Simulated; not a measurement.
## Run report: Sn2Ir, geometry relaxation

System: Sn2Ir (3 atoms in the cell).
Method: DFT PBE, scalar-relativistic, plane waves, PAW, no spin polarisation.

The structure comes from a database or a generator, so it may or may not be a known phase.

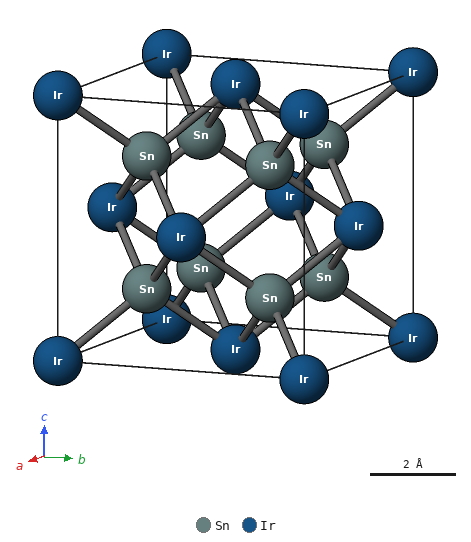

*The structure as given in the input (ball-and-stick view of the cell 4 times as large as that of the calculation, set on its symmetry axes, seen slightly off an axis).*

## Summary

| quantity | value |
| --- | --- |
| outcome | converged |
| space group (tolerance 0.01 Å) | Fm-3m (225) |
| electrons treated | 45 |
| free energy | −23984.5442 eV |
| Fermi energy | 13.965 eV |
| gap on the k-point mesh | none (metallic) |
| pressure | −0.05 GPa |
| final volume | 66.65 Å³ |
| largest force (length of the vector) at the end | under 0.001 eV/Å |
| final cell | a = 4.551 Å, b = 4.551 Å, c = 4.551 Å, α = 60.00°, β = 60.00°, γ = 60.00° |
| hardware | 1 thread of Intel Xeon (Granite Rapids), 192 GiB of memory available, shared host |
| wall time | 5.5 s |
| peak memory | 0.41 GiB |

Spin–orbit coupling is left out, which matters for Ir.

## The input
```yaml
crystal:
  lattice:
    - [0.0, 3.16899991, 3.16899991]
    - [3.16899991, 0.0, 3.16899991]
    - [3.16899991, 3.16899991, 0.0]
  atoms:
    - { symbol: Sn, position: [0.25, 0.25, 0.25] }
    - { symbol: Sn, position: [0.75, 0.75, 0.75] }
    - { symbol: Ir, position: [0.0, 0.0, 0.0] }
basis:
  ecutwfc: 420
kpoints:
  mp_grid: { grid: [6, 6, 6] }
hamiltonian:
  xc: pbe
scf:
  occupations: { method: gaussian, width: 0.1 }
  lower_state_search: "off"
output:
  forces: true
  stress: true
  eigenvalues: true
relax:
  adjacent_minimum: "off"
  f_tol: 0.04
  max_steps: 70
  cell: { stress_tol: 0.4 }
```

Launch command:
```bash
dft run input.yaml --threads 1 --pin off --max-ram 2560MiB --backend cpu --events-out ev --progress --plain --runs-dir out
```

## Output
```
Engine: dft, x86_64-unknown-linux-gnu
Pseudopotentials: kind: paw
Pseudopotential: Sn, paw, valence charge 14, recommended cutoff 420 eV (normal), Sn.paw
Pseudopotential: Ir, paw, valence charge 17, recommended cutoff 420 eV (normal), Ir.paw
Functional definition: PBE
  parameter kappa = 0.804
  parameter beta = 0.06672455060314922
  exchange = pbe_x(kappa = kappa, mu = beta*pi^2/3)
  correlation = pbe_c(beta = beta)
Crystal: 3 atoms, lattice volume = 63.650 Å³
Basis set: ecut = 420 eV, 1243 PW (Γ), exchange–correlation on 60×60×60 points (8 copies of the dense FFT grid, shifted against one another)
Bands: 27, of which v1, the nominal top of the filled ones, is band 23 counted from 1 (22 counted from 0)
Symmetry: 48 space group operations
Space group: Fm-3m (ITA 225), of the structure as read, at distance tolerance 4.0e-5 Å
k-points: 16 of 216
Non-local potential: Sn, projectors of the file, l = 0: 2, l = 1: 2, l = 2: 2, l = 3: 2
Non-local potential: Ir, projectors of the file, l = 0: 3, l = 1: 2, l = 2: 2, l = 3: 1
PAW form: soft (Blöchl's): semilocal exchange-correlation on the pseudo side does not see the compensation charge
PAW one-centre angular grid: Sn, 590 points (default); XC on 64 Gauss nodes
PAW one-centre angular grid: Ir, 590 points (default); XC on 64 Gauss nodes
Initial density: superposition of atomic densities (neutral atoms: chi_scale 0, normalization atom), corrected by the library's trained network
Initial wavefunctions: pseudopotential atomic-orbital guess
Functional: x = pbe(κ = 0.804, μ = 0.2195149727645171), c = pbe(β = 0.06672455060314922)
SCF iter   1: F=—  HF=-23984.494891 eV  |F-HF|=—  |Δ(HF+E_count)|=         —  Δρ=2.34e-3  dr2=3.45e-3  ethr=1.77e-3  ⟨swp⟩=5.7  Hψ=1792  notcnv=0
preconditioner: auto → LDOS  [metal: Δε(μ)=0.064 eV  Ē_g=17.050 eV  σ=0.100 eV  W_gap=0.35  n_scr=14 (ndim 8)  ℏωp=28.3 eV  f_vac=0.036  D(μ)=2.51/eV (n_scr^D=14)  β→1.0]
SCF iter   2: F=—  HF=-23984.495363 eV  |F-HF|=—  |Δ(HF+E_count)|=   4.73e-4  Δρ=9.29e-4  dr2=4.19e-4  ethr=7.66e-6  ⟨swp⟩=2.2  Hψ=896  notcnv=0
SCF iter   3: F=—  HF=-23984.495270 eV  |F-HF|=—  |Δ(HF+E_count)|=   9.31e-5  Δρ=2.48e-4  dr2=4.26e-5  ethr=9.30e-7  ⟨swp⟩=2.0  Hψ=781  notcnv=0
SCF iter   4: F=—  HF=-23984.495273 eV  |F-HF|=—  |Δ(HF+E_count)|=   3.27e-6  Δρ=7.11e-5  dr2=5.12e-6  ethr=9.46e-8  ⟨swp⟩=2.0  Hψ=710  notcnv=0
iter 5 did not close the SCF: its close was put off for the readings that it lacked (scf_convergence_deferred on its scf_iter line)
SCF iter   5: F=-23984.495273 eV  HF=-23984.495273 eV  |F-HF|=6.58e-8  |Δ(HF+E_count)|=   2.66e-7  Δρ=1.67e-5  dr2=9.80e-8  ethr=1.14e-8  ⟨swp⟩=2.0  Hψ=548  notcnv=0
SCF iter   6: F=-23984.495273 eV  HF=-23984.495273 eV  |F-HF|=6.08e-10  |Δ(HF+E_count)|=   3.27e-8  Δρ=2.38e-6  dr2=3.03e-9  ethr=2.18e-10  ⟨swp⟩=4.7  Hψ=1894  notcnv=0
SCF 1 converged in 6 iterations: F = -23984.495273 eV  dr2 = 3.03e-9
  greatest PAW one-centre occupation: 1.000 electrons in one spin orbital (limit 2), on the Ir atom at site 2 (counted from 0), in its partial waves of l = 0
relax step   1: F+E_penalty+E_count = -23984.49527309 eV  Δ(F+E_penalty+E_count) = +0.000e0 eV  max|allowed force component| = 2.776e-17 eV/Å  Δτ_max = 0.0000 Å  P = +5.554 GPa  Ω = 63.650 Å³  (6 SCF iters, dr2 threshold 1.00e-7 eV, accepted)
Crystal: 3 atoms, lattice volume = 71.941 Å³
Basis set: ecut = 420 eV, 1411 PW (Γ), exchange–correlation on 60×60×60 points (8 copies of the dense FFT grid, shifted against one another)
Initial density: handed on by an earlier stage of this run
Initial wavefunctions: those handed on with the density
iter 1 solved again at ethr=5.17e-5 eV; its pass at ethr=3.10e-3 eV (dr2=2.33e-2 eV) is discarded
SCF iter   1: F=—  HF=-23984.417988 eV  |F-HF|=—  |Δ(HF+E_count)|=         —  Δρ=5.60e-3  dr2=2.37e-2  ethr=5.17e-5  ⟨swp⟩=1.1  Hψ=2514  notcnv=0
preconditioner: auto → LDOS  [insulator: Δε(μ)=0.145 eV  Ē_g=16.418 eV  σ=0.100 eV  W_gap=0.55  n_scr=14 (ndim 8)  ℏωp=26.6 eV  f_vac=0.057  D(μ)=1.53/eV (n_scr^D=14)  ε∞_Penn≈3.6  β→1.0]
SCF iter   2: F=—  HF=-23984.417890 eV  |F-HF|=—  |Δ(HF+E_count)|=   9.80e-5  Δρ=1.28e-3  dr2=7.58e-4  ethr=5.17e-5  ⟨swp⟩=2.0  Hψ=601  notcnv=0
SCF iter   3: F=—  HF=-23984.418371 eV  |F-HF|=—  |Δ(HF+E_count)|=   4.81e-4  Δρ=8.56e-4  dr2=6.82e-4  ethr=1.68e-6  ⟨swp⟩=2.0  Hψ=790  notcnv=0
SCF iter   4: F=—  HF=-23984.418235 eV  |F-HF|=—  |Δ(HF+E_count)|=   1.36e-4  Δρ=1.81e-4  dr2=2.80e-5  ethr=1.52e-6  ⟨swp⟩=2.0  Hψ=756  notcnv=0
SCF iter   5: F=—  HF=-23984.418233 eV  |F-HF|=—  |Δ(HF+E_count)|=   2.43e-6  Δρ=2.75e-5  dr2=4.28e-7  ethr=6.21e-8  ⟨swp⟩=2.0  Hψ=521  notcnv=0
SCF iter   6: F=-23984.418233 eV  HF=-23984.418233 eV  |F-HF|=1.86e-10  |Δ(HF+E_count)|=   1.27e-7  Δρ=3.03e-6  dr2=4.55e-9  ethr=6.67e-10  ⟨swp⟩=5.7  Hψ=1718  notcnv=0
SCF 2 converged in 6 iterations: F = -23984.418233 eV  dr2 = 4.55e-9
relax step   2: F+E_penalty+E_count = -23984.41823308 eV  Δ(F+E_penalty+E_count) = +7.704e-2 eV  max|allowed force component| = 1.542e-17 eV/Å  Δτ_max = 0.0000 Å  P = -6.849 GPa  Ω = 71.941 Å³  energy of the carried Pulay correction = -4.391e-3 eV  (6 SCF iters, dr2 threshold 3.00e-7 eV, rejected (line search))
Crystal: 3 atoms, lattice volume = 67.113 Å³
Basis set: ecut = 420 eV, 1363 PW (Γ), exchange–correlation on 60×60×60 points (8 copies of the dense FFT grid, shifted against one another)
iter 1 solved again at ethr=1.43e-5 eV; its pass at ethr=3.10e-3 eV (dr2=6.45e-3 eV) is discarded
SCF iter   1: F=—  HF=-23984.541884 eV  |F-HF|=—  |Δ(HF+E_count)|=         —  Δρ=3.09e-3  dr2=6.68e-3  ethr=1.43e-5  ⟨swp⟩=2.0  Hψ=2271  notcnv=0
preconditioner: auto → LDOS  [metal: Δε(μ)=0.043 eV  Ē_g=16.741 eV  σ=0.100 eV  W_gap=0.24  n_scr=14 (ndim 8)  ℏωp=27.6 eV  f_vac=0.036  D(μ)=2.76/eV (n_scr^D=14)  β→1.0]
SCF iter   2: F=—  HF=-23984.541261 eV  |F-HF|=—  |Δ(HF+E_count)|=   6.23e-4  Δρ=1.13e-3  dr2=1.10e-3  ethr=1.43e-5  ⟨swp⟩=2.0  Hψ=564  notcnv=0
SCF iter   3: F=—  HF=-23984.541269 eV  |F-HF|=—  |Δ(HF+E_count)|=   7.26e-6  Δρ=5.80e-4  dr2=2.04e-4  ethr=2.44e-6  ⟨swp⟩=2.0  Hψ=788  notcnv=0
SCF iter   4: F=—  HF=-23984.541216 eV  |F-HF|=—  |Δ(HF+E_count)|=   5.23e-5  Δρ=6.25e-5  dr2=1.62e-6  ethr=4.53e-7  ⟨swp⟩=2.2  Hψ=784  notcnv=0
SCF iter   5: F=—  HF=-23984.541220 eV  |F-HF|=—  |Δ(HF+E_count)|=   3.23e-6  Δρ=2.33e-5  dr2=2.65e-7  ethr=3.61e-9  ⟨swp⟩=2.0  Hψ=742  notcnv=0
SCF iter   6: F=—  HF=-23984.541219 eV  |F-HF|=—  |Δ(HF+E_count)|=   9.42e-8  Δρ=2.72e-6  dr2=2.39e-9  ethr=5.88e-10  ⟨swp⟩=2.1  Hψ=705  notcnv=0
SCF iter   7: F=-23984.541219 eV  HF=-23984.541219 eV  |F-HF|=1.82e-11  |Δ(HF+E_count)|=   7.50e-9  Δρ=3.14e-7  dr2=4.61e-11  ethr=4.27e-12  ⟨swp⟩=5.3  Hψ=1563  notcnv=0
SCF 3 converged in 7 iterations: F = -23984.541219 eV  dr2 = 4.61e-11
relax step   3: F+E_penalty+E_count = -23984.54121944 eV  Δ(F+E_penalty+E_count) = -4.595e-2 eV  max|allowed force component| = 2.776e-17 eV/Å  Δτ_max = 0.0000 Å  P = -0.763 GPa  Ω = 67.113 Å³  energy of the carried Pulay correction = -1.902e-3 eV  (7 SCF iters, accepted)
Crystal: 3 atoms, lattice volume = 66.646 Å³
Basis set: ecut = 420 eV, 1291 PW (Γ), exchange–correlation on 60×60×60 points (8 copies of the dense FFT grid, shifted against one another)
iter 1 solved again at ethr=1.81e-7 eV; its pass at ethr=3.10e-3 eV (dr2=8.16e-5 eV) is discarded
SCF iter   1: F=—  HF=-23984.542638 eV  |F-HF|=—  |Δ(HF+E_count)|=         —  Δρ=3.34e-4  dr2=6.97e-5  ethr=1.81e-7  ⟨swp⟩=3.0  Hψ=2206  notcnv=0
preconditioner: auto → LDOS  [metal: Δε(μ)=0.031 eV  Ē_g=16.789 eV  σ=0.100 eV  W_gap=0.17  n_scr=14 (ndim 8)  ℏωp=27.7 eV  f_vac=0.039  D(μ)=2.83/eV (n_scr^D=26)  β→1.0]
SCF iter   2: F=—  HF=-23984.542636 eV  |F-HF|=—  |Δ(HF+E_count)|=   1.64e-6  Δρ=1.21e-4  dr2=1.22e-5  ethr=1.55e-7  ⟨swp⟩=2.0  Hψ=592  notcnv=0
SCF iter   3: F=—  HF=-23984.542637 eV  |F-HF|=—  |Δ(HF+E_count)|=   2.04e-7  Δρ=6.20e-5  dr2=2.26e-6  ethr=2.70e-8  ⟨swp⟩=2.0  Hψ=788  notcnv=0
SCF iter   4: F=-23984.542636 eV  HF=-23984.542636 eV  |F-HF|=6.28e-9  |Δ(HF+E_count)|=   5.84e-7  Δρ=6.65e-6  dr2=2.00e-8  ethr=6.67e-10  ⟨swp⟩=3.5  Hψ=1834  notcnv=0
SCF 4 converged in 4 iterations: F = -23984.542636 eV  dr2 = 2.00e-8
relax step   4: F+E_penalty+E_count = -23984.54263601 eV  Δ(F+E_penalty+E_count) = -1.417e-3 eV  max|allowed force component| = 9.252e-17 eV/Å  Δτ_max = 0.0000 Å  P = -0.031 GPa  Ω = 66.646 Å³  energy of the carried Pulay correction = -1.651e-3 eV  (4 SCF iters, dr2 threshold 3.00e-7 eV, accepted)
Basis set: ecut = 420 eV, 1291 PW (Γ), exchange–correlation on 64×64×64 points (8 copies of the dense FFT grid, shifted against one another)
Initial wavefunctions: pseudopotential atomic-orbital guess (no wavefunctions were taken with the density)
iter 1 solved again at ethr=1.63e-8 eV; its pass at ethr=3.10e-3 eV (dr2=7.32e-6 eV) is discarded
SCF iter   1: F=—  HF=-23984.543998 eV  |F-HF|=—  |Δ(HF+E_count)|=         —  Δρ=1.97e-4  dr2=1.21e-6  ethr=1.63e-8  ⟨swp⟩=4.0  Hψ=3153  notcnv=0
preconditioner: auto → LDOS  [metal: Δε(μ)=0.031 eV  Ē_g=16.790 eV  σ=0.100 eV  W_gap=0.17  n_scr=14 (ndim 8)  ℏωp=27.7 eV  f_vac=0.041  D(μ)=2.83/eV (n_scr^D=26)  β→1.0]
SCF iter   2: F=—  HF=-23984.544205 eV  |F-HF|=—  |Δ(HF+E_count)|=   2.07e-4  Δρ=1.92e-5  dr2=1.37e-7  ethr=2.69e-9  ⟨swp⟩=2.0  Hψ=790  notcnv=0
SCF iter   3: F=—  HF=-23984.544205 eV  |F-HF|=—  |Δ(HF+E_count)|=   8.66e-8  Δρ=6.30e-6  dr2=1.92e-8  ethr=3.05e-10  ⟨swp⟩=2.0  Hψ=790  notcnv=0
SCF iter   4: F=-23984.544205 eV  HF=-23984.544205 eV  |F-HF|=8.00e-11  |Δ(HF+E_count)|=   1.37e-8  Δρ=1.30e-6  dr2=9.78e-10  ethr=4.27e-12  ⟨swp⟩=3.6  Hψ=1734  notcnv=0
SCF 5 converged in 4 iterations: F = -23984.544205 eV  dr2 = 9.78e-10
relax step   5: F+E_penalty+E_count = -23984.54420500 eV  Δ(F+E_penalty+E_count) = -1.569e-3 eV  max|allowed force component| = 6.168e-17 eV/Å  Δτ_max = 0.0000 Å  P = -0.045 GPa  Ω = 66.646 Å³  stress off target by 4.53e-2 GPa  SCF on the basis re-selected at this cell (its energy is not comparable with the rows above)  (4 SCF iters)
```

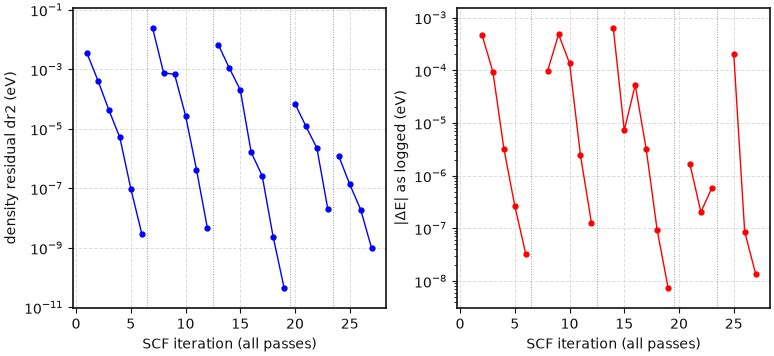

*Convergence of the self-consistent field: density residual dr2 and size of the energy change against the SCF iteration. The dotted lines part the SCF passes of the relaxation: geometry steps, rejected trials and re-solves on a re-selected basis.*

The 5 passes take 4 to 7 iterations each, 27 in all.

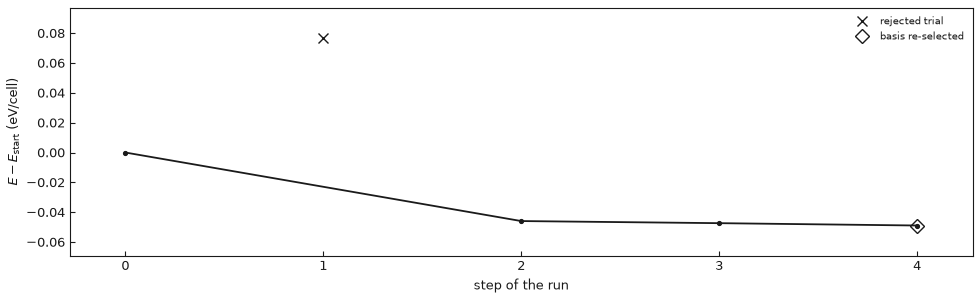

*Progress of the relaxation, step by step (the first geometry is step 0 here and step 1 in the log).*

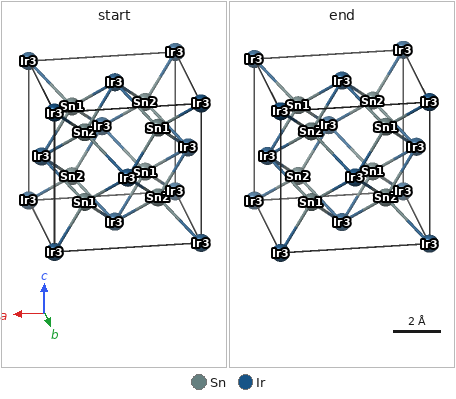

*Before (left) and after (right) the relaxation, at one scale (ball-and-stick view of the cell 4 times as large as that of the calculation, set on its symmetry axes, seen at an oblique angle).*

No atom moves by more than 0.005 Å relative to the cell. The drawn cell changes as follows: a = b = c 6.338 → 6.436 Å (+1.5 %); the volume changes by +4.7 %. Among the contacts that change: Sn1–Ir3 2.744 → 2.787 Å. The space group stays Fm-3m (No. 225). After 3 geometry steps the energy has fallen by 47.4 meV per cell of the calculation. All forces vanish by symmetry, so only the cell relaxes. The pressure goes from 5.55 to −0.05 GPa. The line search rejected the trial step at point 1 (counted from 0) and went back. A last SCF at the same geometry on a re-selected plane-wave basis shifts the energy by −1.6 meV per cell of the calculation. (Atoms are counted from 1 in the order of the input.)

```
basis re-selected at this cell: Δ(F+E_penalty+E_count) = -1.569e-3 eV, ΔP = -0.015 GPa vs the last step (what re-selecting the basis moved, of the pressure what is left beyond the Pulay correction that the steps carried, after the strain that the cell walked since its last selection, with what the two solves' SCF thresholds leave and, on support functions, any second-order correction that the steps lacked; it is no measure of the basis error at this ecutwfc). The dense FFT grid was sized anew with the basis: this SCF ran on 32×32×32 points, the steps before it on 30×30×30, so part of this shift can come from that change (see relax.cell in the input reference). This SCF's stress stands 4.53e-2 GPa from its target on what of the cell is left free (relax.cell.stress_tol is 4.00e-1 GPa) and its largest allowed force component is 6.17e-17 eV/Å (relax.f_tol is 4.00e-2 eV/Å): within both
SCF converged after 4 iterations
Free energy (F): -23984.544205 eV
Harris-Foulkes:  -23984.544205 eV  (|F-HF|=8.00e-11)
Internal energy: -23984.530068 eV  (E = F + TS)
E sigma→0 (E₀):  -23984.537137 eV
Entropy (-TS):   -0.014137 eV (-4.712 meV/atom)
Fermi energy:    13.964651 eV
--- Per-component energies (eV) ---
  E_band       = -336.214457
  E_kinetic    = 999.813492
  E_local      = -3368.005942  (includes V_loc(G=0)·N_el)
  E_nonlocal   = 10.309767
  E_hartree    = 1732.810692
  E_xc         = -1032.374780
  E_vxc        = -491.804652  (∫ρ·V_xc dr)
  E_paw        = -17502.262168  (= ΣΔE_a)
  E_vpaw       = -952.151025  (= ΣTr[D̂ρ^β])
  E_aug_tail   = 0.000053  (compensation charges beyond the density's cutoff)
  E_ewald      = -4824.821182
  E_smearing   = -0.014137  (= −TS)
  E_closure    = 0.000000  (closes the sum)
  Σ components = -23984.544205   (vs F -23984.544205, Δ=0.00e0)
--- Forces (eV/Å), atoms counted from 1 ---
  atom   1  Sn    -0.00000000    -0.00000000     0.00000000
  atom   2  Sn     0.00000000     0.00000000    -0.00000000
  atom   3  Ir    -0.00000000     0.00000000    -0.00000000
  max |Σ_I F_I| component: 3.70e-17 eV/Å
--- Stress (GPa, compression-positive) ---
       -0.045348       0.000000       0.000000
        0.000000      -0.045348       0.000000
        0.000000       0.000000      -0.045348
  P = ⅓ Tr σ = -0.0453 GPa (-0.453 kbar)
--- Band table (eV; the first three rows and the last of 16) ---
  k-point 0: bands = ["-77.4765", "-34.4098", "-34.4098", "-34.4098", "-7.5342", "-7.5342", "-7.4315", "-7.4315", "-7.4315", "-7.2940", "-7.2940", "-7.2940", "-7.1780", "-7.1780", "2.7650", "9.8004", "9.8004", "9.8004", "11.5463", "11.9460", "11.9460", "17.4340", "17.4340", "17.4340", "17.7155", "17.7155", "17.7155"]
  k-point 1: bands = ["-77.4765", "-34.4100", "-34.4098", "-34.4098", "-7.5107", "-7.5107", "-7.4282", "-7.4220", "-7.4220", "-7.3027", "-7.3027", "-7.3002", "-7.2026", "-7.2026", "3.0930", "8.6806", "9.9595", "9.9595", "11.8434", "11.8434", "12.7710", "14.6298", "16.1464", "16.1464", "17.4672", "17.9926", "17.9926"]
  k-point 2: bands = ["-77.4765", "-34.4106", "-34.4098", "-34.4098", "-7.4464", "-7.4464", "-7.4096", "-7.3962", "-7.3962", "-7.3267", "-7.3267", "-7.3248", "-7.2689", "-7.2689", "4.0229", "7.1710", "10.2666", "10.2666", "11.8194", "11.8194", "12.0253", "14.6287", "14.6990", "14.6990", "16.6248", "17.9776", "17.9776"]
  k-point 15: bands = ["-77.4765", "-34.4107", "-34.4102", "-34.4100", "-7.4809", "-7.4379", "-7.4320", "-7.3810", "-7.3598", "-7.3560", "-7.3432", "-7.3019", "-7.2939", "-7.2264", "6.1417", "6.7537", "8.2336", "9.7835", "11.4762", "11.6299", "11.6317", "12.0658", "13.0158", "15.9921", "18.2619", "18.6994", "21.0126"]
--- Relaxed structure (4 steps of the walk, 3 accepted, 1 SCFs on fresh bases) ---
  F+E_penalty+E_count = -23984.54420500 eV   max|allowed force component| = 6.168e-17 eV/Å   (the final SCF, on the basis selected at the relaxed cell)
  cell:  # Å, volume = 66.6458 Å³
    - [-7.643057512705011e-35, 3.217962080707249, 3.217962080707249]
    - [3.217962080707249, -4.31514324402229e-34, 3.217962080707249]
    - [3.217962080707249, 3.217962080707249, -1.7833802115134566e-34]
  atoms:
    - { symbol: Sn, position: [0.24999999999999997, 0.24999999999999997, 0.24999999999999997] }
    - { symbol: Sn, position: [0.75, 0.75, 0.75] }
    - { symbol: Ir, position: [1.5852956065396689e-35, -1.2423864071217705e-35, -1.7963166523352985e-35] }
```

## Trajectory as extended XYZ (Å, eV, eV/Å), 5 frames, from step=1 to step=5
```
3
Lattice="0.0000 3.1690 3.1690 3.1690 0.0000 3.1690 3.1690 3.1690 0.0000" Properties=species:S:1:pos:R:3:forces:R:3 step=1 energy=-23984.49527 pressure_GPa=5.55
Sn    1.5845    1.5845    1.5845    0.0000   0.0000   0.0000
Sn    4.7535    4.7535    4.7535    0.0000   0.0000   0.0000
Ir    0.0000    0.0000    0.0000    0.0000   0.0000   0.0000
3
Lattice="0.0000 3.3010 3.3010 3.3010 0.0000 3.3010 3.3010 3.3010 0.0000" Properties=species:S:1:pos:R:3:forces:R:3 step=2 energy=-23984.41823 pressure_GPa=-6.85 accepted=F
Sn    1.6505    1.6505    1.6505    0.0000   0.0000   0.0000
Sn    4.9515    4.9515    4.9515    0.0000   0.0000   0.0000
Ir    0.0000    0.0000    0.0000    0.0000   0.0000   0.0000
3
Lattice="0.0000 3.2255 3.2255 3.2255 0.0000 3.2255 3.2255 3.2255 0.0000" Properties=species:S:1:pos:R:3:forces:R:3 step=3 energy=-23984.54122 pressure_GPa=-0.76
Sn    1.6127    1.6127    1.6127    0.0000   0.0000   0.0000
Sn    4.8382    4.8382    4.8382    0.0000   0.0000   0.0000
Ir    0.0000    0.0000    0.0000    0.0000   0.0000   0.0000
3
Lattice="0.0000 3.2180 3.2180 3.2180 0.0000 3.2180 3.2180 3.2180 0.0000" Properties=species:S:1:pos:R:3:forces:R:3 step=4 energy=-23984.54264 pressure_GPa=-0.03
Sn    1.6090    1.6090    1.6090    0.0000   0.0000   0.0000
Sn    4.8269    4.8269    4.8269    0.0000   0.0000   0.0000
Ir    0.0000    0.0000    0.0000    0.0000   0.0000   0.0000
3
Lattice="0.0000 3.2180 3.2180 3.2180 0.0000 3.2180 3.2180 3.2180 0.0000" Properties=species:S:1:pos:R:3:forces:R:3 step=5 energy=-23984.54420 pressure_GPa=-0.05
Sn    1.6090    1.6090    1.6090    0.0000   0.0000   0.0000
Sn    4.8269    4.8269    4.8269    0.0000   0.0000   0.0000
Ir    0.0000    0.0000    0.0000    0.0000   0.0000   0.0000
```
